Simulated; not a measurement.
**Energy of BN along a shift of atoms along one path**

System: BN (P3m1, 4 atoms in the cell).
Method: DFT r2SCAN, scalar-relativistic, plane waves, PAW, no spin polarisation.

The 6 runs differ only in the geometry, by a shift of atoms along one path in a fixed cell. The shift s is measured from run 4: B1 moves along the Cartesian direction (0.00, 0.00, 1.00). The structure derives from a Materials Project entry.

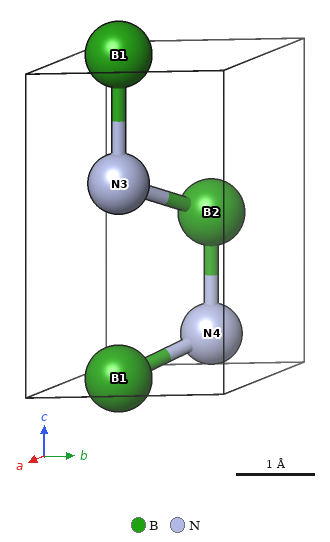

Figure 1. The structure of run 4 (ball-and-stick view of the cell of the calculation, seen slightly off an axis; atoms are numbered from 1 in the order of the input).

### Input of run 4
```yaml
crystal:
  lattice:
    - [2.5539396017, 0.0, 0.0]
    - [-1.2769698009, 2.2117765748, 0.0]
    - [0.0, 0.0, 4.226855]
  atoms:
    - { symbol: B, position: [0.6666666667, 0.3333333333, 1.0233822518] }
    - { symbol: B, position: [0.3333333333, 0.6666666667, 0.499724] }
    - { symbol: "N", position: [0.6666666667, 0.3333333333, 0.625276] }
    - { symbol: "N", position: [0.3333333333, 0.6666666667, 0.125276] }
basis:
  ecutwfc: 500
kpoints:
  mp_grid: { grid: [12, 12, 6] }
hamiltonian:
  xc: r2scan
scf:
  occupations: { method: gaussian, width: 0.05 }
output:
  forces: true
  stress: true
  eigenvalues: true
```

Command:
```bash
dft run input.yaml --threads 2 --pin off --max-ram 5120MiB --backend cpu --events-out ev --progress --plain --runs-dir out
```

Lattice vectors (Å) and fractional positions of run 4:
```
   2.553940    0.000000    0.000000
  -1.276970    2.211777    0.000000
   0.000000    0.000000    4.226855
B   0.666667  0.333333  1.023382
B   0.333333  0.666667  0.499724
N   0.666667  0.333333  0.625276
N   0.333333  0.666667  0.125276
```

Run 3 differs from it as follows:
```diff
-    - { symbol: B, position: [0.6666666667, 0.3333333333, 1.0233822518] }
+    - { symbol: B, position: [0.6666666667, 0.3333333333, 1.0115531259] }
```

### Results, with one run withheld

| run | shift s of B1 (Å) | free energy per atom, from the lowest run given (meV) | pressure (GPa) | gap on the mesh (eV) | force along the path (eV/Å) |
| --- | --- | --- | --- | --- | --- |
| 1 | −0.2000 | 37.34 | −3.41 | 4.77 | 4.113 |
| 2 | −0.1500 | 0.00 | −4.57 | 5.30 | 1.916 |
| 3 | −0.0500 | ? | ? | ? | ? |
| 4 | 0.0000 | 26.91 | −2.83 | 6.07 | −2.954 |
| 5 | 0.0750 | 97.99 | −0.03 | 5.72 | −4.537 |
| 6 | 0.1000 | 127.65 | 1.08 | 5.46 | −4.944 |

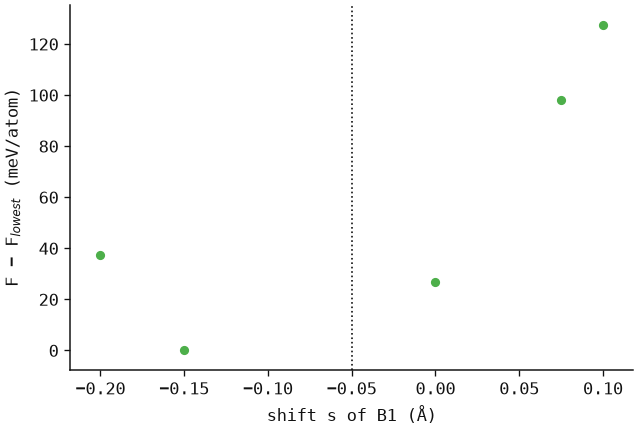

Figure 2. Free energy per atom of the runs given; the dotted line marks run 3.

Fit the runs given and predict run 3.

A cubic polynomial in the coordinate, fitted to the 5 runs given, misses them by at most 0.07 meV per atom. With x = s + 0.0350, it reads F = 4.8943 + 508.98 x + 3553.9 x² − 4377.2 x³ (meV per atom). At run 3 it gives −1.93 meV per atom, and the run itself gives −1.76. The slope of the fit gives a force −dF/ds of −1.598 eV/Å along the path (summed over the atoms that move), and the printed forces give −1.592 eV/Å. The fit has its minimum at s = −0.0990 Å. The gap on the mesh lies between 4.77 eV (run 1) and 6.07 eV (run 4); run 3 has 6.05 eV. These are gaps of this functional on this mesh, which can miss the band edges; they aren't the measured gap.

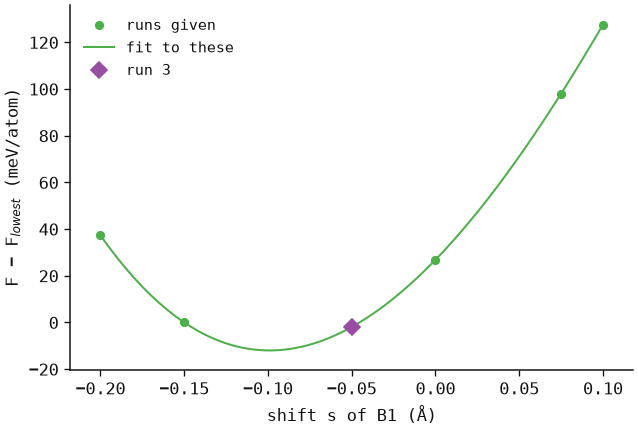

Figure 3. The fit and the withheld run.

### Output, shortened to warnings, some set-up lines, iterations and results (run 3)
```
Basis set: ecut = 500 eV, 591 PW (Γ), exchange–correlation on 80×80×128 points (64 copies of the dense FFT grid, shifted against one another)
Symmetry: 6 space group operations
k-points: 100 of 864 (time reversal used)
Initial density: superposition of atomic densities (neutral atoms: chi_scale 0, normalization atom), corrected by the library's trained network
[...]
SCF iter   1: F=—  HF=-1087.706305 eV  |F-HF|=—  |Δ(HF+E_count)|=         —  Δρ=1.03e-2  dr2=1.71e-2  dr2_τ=6.30e-1  ethr=1.77e-3  ⟨swp⟩=6.2  Hψ=7246  notcnv=0
SCF iter   2: F=—  HF=-1087.891027 eV  |F-HF|=—  |Δ(HF+E_count)|=   1.85e-1  Δρ=6.37e-3  dr2=3.82e-3  dr2_τ=2.64e-4  ethr=1.07e-4  ⟨swp⟩=2.2  Hψ=3222  notcnv=0
SCF iter   3: F=—  HF=-1087.891476 eV  |F-HF|=—  |Δ(HF+E_count)|=   4.49e-4  Δρ=6.74e-4  dr2=5.86e-5  dr2_τ=4.44e-5  ethr=2.39e-5  ⟨swp⟩=2.7  Hψ=2104  notcnv=0
SCF iter   4: F=—  HF=-1087.891489 eV  |F-HF|=—  |Δ(HF+E_count)|=   1.34e-5  Δρ=3.10e-4  dr2=2.15e-5  dr2_τ=3.42e-6  ethr=3.66e-7  ⟨swp⟩=2.0  Hψ=1924  notcnv=0
SCF iter   5: F=—  HF=-1087.891483 eV  |F-HF|=—  |Δ(HF+E_count)|=   6.03e-6  Δρ=8.31e-5  dr2=1.00e-6  dr2_τ=1.50e-7  ethr=1.34e-7  ⟨swp⟩=2.2  Hψ=1843  notcnv=0
SCF iter   6: F=-1087.891483 eV  HF=-1087.891484 eV  |F-HF|=3.18e-8  |Δ(HF+E_count)|=   1.58e-7  Δρ=1.88e-5  dr2=7.79e-8  dr2_τ=4.29e-9  ethr=6.25e-10  ⟨swp⟩=5.9  Hψ=5909  …
SCF 1 converged in 6 iterations: F = -1087.891483 eV  dr2 = 7.79e-8
SCF converged after 6 iterations
Free energy (F): -1087.891483 eV
Harris-Foulkes:  -1087.891484 eV  (|F-HF|=3.18e-8)
Internal energy: -1087.891483 eV  (E = F + TS)
E sigma→0 (E₀):  -1087.891483 eV
Fermi energy:    14.003108 eV
--- Per-component energies (eV) ---
  E_band       = 41.964172
  E_kinetic    = 370.820067
  E_local      = -354.984191  (includes V_loc(G=0)·N_el)
  E_nonlocal   = 111.601935
  E_hartree    = 100.917032
  E_xc         = -184.357734
  E_vxc        = -255.156420  (∫ρ·V_xc dr)
  E_paw        = -418.804550  (= ΣΔE_a)
  E_vpaw       = -46.134248  (= ΣTr[D̂ρ^β])
  E_aug_tail   = 0.000046  (compensation charges beyond the density's cutoff)
  E_vtau       = 13.985097  (kinetic-family band-sum trace: ∫τ·v_τ [+ j·A + Jᵃ·Aᵃ] dr)
  E_ewald      = -712.988075
  E_core_change = -0.096013  (= ΣΔE_core)
  E_smearing   = -0.000000  (= −TS)
  E_closure    = -0.000000  (closes the sum)
  Σ components = -1087.891483   (vs F -1087.891483, Δ=0.00e0)
--- Forces (eV/Å), atoms counted from 1 ---
  atom   1  B      0.00000000     0.00000000    -1.59205802
  atom   2  B     -0.00000000    -0.00000000     0.63177162
  atom   3  N     -0.00000000    -0.00000000     0.24945443
  atom   4  N     -0.00000000     0.00000000     0.71082138
  max |Σ_I F_I| component: 1.06e-5 eV/Å
--- Stress (GPa, compression-positive) ---
       -4.205557       0.000000       0.000000
       -0.000000      -4.205557      -0.000000
       -0.000000      -0.000000      -3.912740
  P = ⅓ Tr σ = -4.1080 GPa (-41.080 kbar)
```

Timing: 6 timed runs behind this (r2SCAN single point; inputs of 4 atoms) took 11 to 13 s of wall time each (median 12 s), on 2 threads of Intel Xeon at 2.5 GHz (Skylake/Cascade Lake). The hosts were shared, so the times are rough. The program was a development build.
